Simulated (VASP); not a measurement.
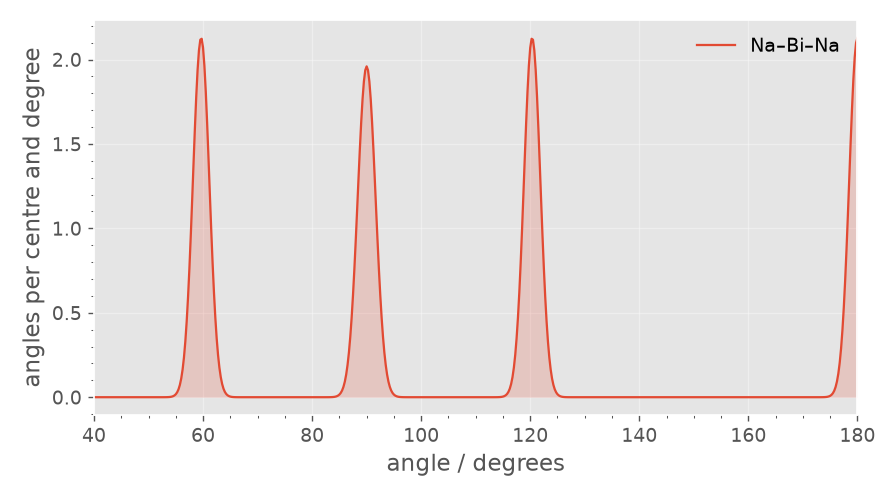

Bond-angle distributions computed from the structure of NaBi; each angle is a Gaussian of σ = 1.5°. Bonds counted: Bi–Na up to 3.83 Å. Basis of the simulation: a cell listed in the Materials Project, as set up for an electronic-structure calculation.

Question: Where do the angles cluster?

Answer: Na–Bi–Na: 60° (8 per centre); 89–91° (8 per centre); 120° (8 per centre); 180° (4 per centre)

The structure has space group P4/mmm (No. 123); other forms of this composition would give other results.

The PBE single point behind this (2 atoms in its input) took 30 s on one MPI rank of Intel Xeon Platinum 8559C (Emerald Rapids). Launch command: `mpirun -np 1 vasp_std > vasp.out`. The host was shared, so the time is rough.
